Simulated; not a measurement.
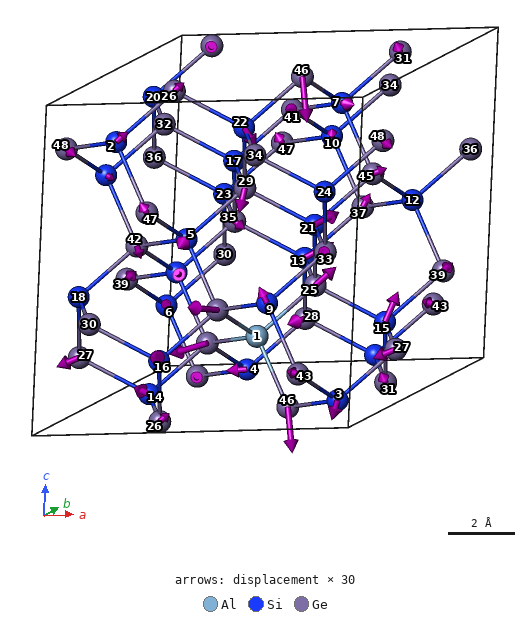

A relaxation of a defect cell of composition AlSi23Ge24. The starting structure is drawn; purple arrows show the displacements, magnified 30 times.

A ball-and-stick model of the cell of the calculation, seen slightly off an axis.

Case: Al on a Si site (b), charge +0, atoms relaxed at the host's cell.

The calculation used DFT PBE, scalar-relativistic, plane waves, PAW. (plane-wave cutoff 420 eV; k-point mesh 2 × 2 × 2; occupations gaussian; smearing width 0.02 eV; mesh shifted by (0.5, 0.5, 0.5); collinear spin; atoms relaxed in a fixed cell; force threshold 0.025 eV/Å; at most 45 steps)

What did the optimiser do to the structure, and how much energy did it gain?

Answer. The largest moves, 0.049 Å, are those of Ge atoms. Largest moves by element: Ge 0.049 Å, Si 0.035 Å, Al 0.005 Å. The cell doesn't change. Among the contacts that change: Al–Ge 2.419 → 2.467 Å, Ge–Si 2.437 → 2.411 Å, Al–Ge 2.437 → 2.462 Å, Ge–Si 2.419 → 2.435 Å. The energy falls by 70.3 meV per cell of the calculation in 2 geometry steps. The largest force component goes from 0.44 to 0.0057 eV/Å. The program noted that the starting moments weren't kept.

Cost: a run of the PBE relaxation behind this (48 atoms in its input) took 9.3 min of wall time on 4 threads of Arm Neoverse N1, with a peak memory of 4.6 GiB. The command was `dft run input.yaml --threads 4 --pin off --max-ram 6144MiB --backend cpu --events-out ev --progress --plain --runs-dir out`. The machine was shared, and the program was a development build.
